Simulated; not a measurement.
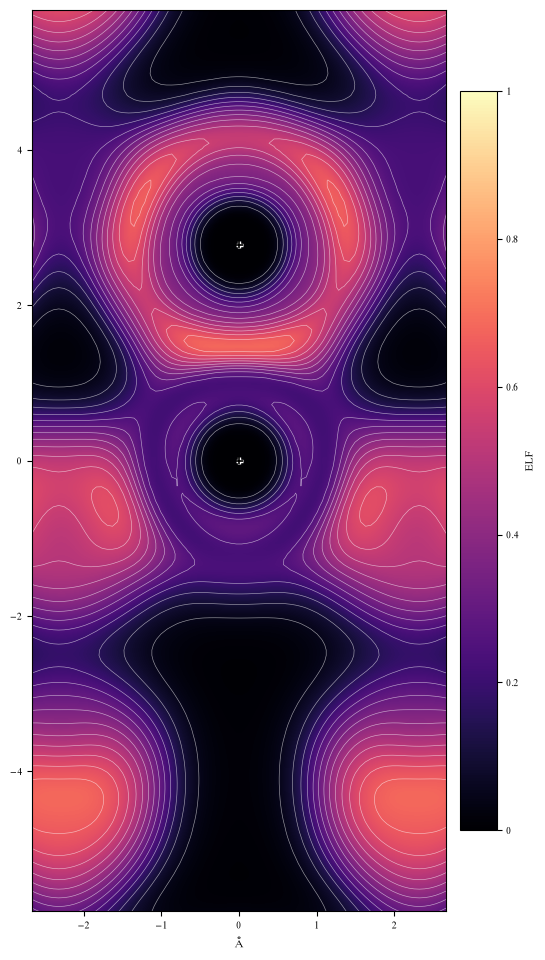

The ELF on a plane through atoms (crosses mark nuclei in the plane).

All numbers below come from DFT, r2SCAN, plane waves, PAW.

Candidates:
A. InSb, a = 4.64 Å, b = 4.64 Å, c = 10.91 Å, α = 90.00°, β = 90.00°, γ = 120.00°. Space group R3m; started from the zincblende prototype, which need not be the ambient phase; changed on purpose from its base cell (shear 111 strain -4.0%).
B. BeS, a = 3.44 Å, b = 3.44 Å, c = 4.94 Å, α = 90.00°, β = 90.00°, γ = 90.00°. Space group I-4m2; started from the measured structure prototype, which need not be the ambient phase; changed on purpose from its base cell (uniaxial y strain +1.4%).

> Which candidate gave the map?

Candidate A: InSb on the (100) plane of the conventional cell, which holds In and Sb. In–Sb (2.78 Å): the ELF peaks at about 0.70 between the atoms.

Time and hardware: of two timed runs behind this (r2SCAN single point), the shorter took 0.73 s of wall time and the longer 3.1 s, on 4 threads of AMD EPYC 9R45 (Zen 5) or Intel Xeon Platinum 8488C (Sapphire Rapids). Shared hosts; development build.
